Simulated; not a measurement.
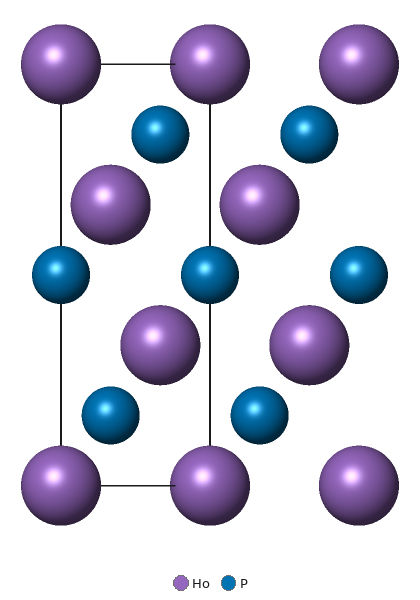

The picture looks along a close-packed row of the hexagonal mesh; [111] points upwards. Every atom sits on one of the three columns of the mesh; call them A, B, C in the order in which they first turn up. The box is the hexagonal cell of the face-centred cubic lattice. The sequence starts with the first layer at or above the cell's origin.

HoP (space group Fm-3m, No. 225). Coordinates: a calculation's input that goes back to an entry of the Crystallography Open Database (an earlier step may have relaxed or displaced it).

> Read off the stacking sequence over one period.

Ho(A) – P(B) – Ho(C) – P(A) – Ho(B) – P(C) (six layers in 9.74 Å).

> How are the P layers alone stacked?

P layers alone: BAC, the cubic close-packed type.

> Which positions between or in the P layers do the other atoms fill?

Ho: three octahedral sites in each hexagonal cell.

Cost: the run behind this (2 atoms in its input) took 75 s (wall time) on one thread (processor not recorded). The program was a development build.
